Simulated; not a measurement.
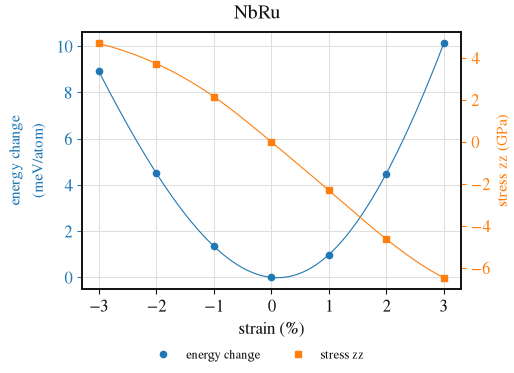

Plotted: energy change and stress zz against strain for NbRu, space group P4/mmm (No. 123).

Cell as given: a = 3.048 Å, b = 3.048 Å, c = 3.397 Å, α = 90.00°, β = 90.00°, γ = 90.00°; 2 atoms.

Calculation: energy, stress and cell of a relaxed crystal along a series of strains, atoms and what the cell freedom names relaxed within the symmetry; stress is positive in compression; plane waves with PAW datasets, Γ-centred k mesh; energies extrapolated to zero smearing. Level: r2SCAN, no spin polarisation.

```tsv
setting	value
wave cutoff	500 eV
k mesh	14×14×12
occupations	Gaussian
smearing width	0.1 eV
strain kind	uniaxial along c
cell freedom	lengths a and b free, angles held
```

Is the given structure stable along this path?

Answer. Yes: the energy rises on both sides of the starting structure, which is therefore a minimum along this path.

What does the stress zz do across the range?

Answer. It falls from 4.68 GPa at strain −3 % to −6.47 GPa at 3 %, and changes sign near 0 %.

Is there a gap?

Answer. No, the levels on the k mesh show a metal at every point.

Wall time of the runs with 2 atoms in the input: r2SCAN single point, 31 s; r2SCAN cell relaxation (6 runs), 54 to 78 s each. They ran on one thread (processor not recorded). This isn't a like-for-like benchmark. The program was a development build.
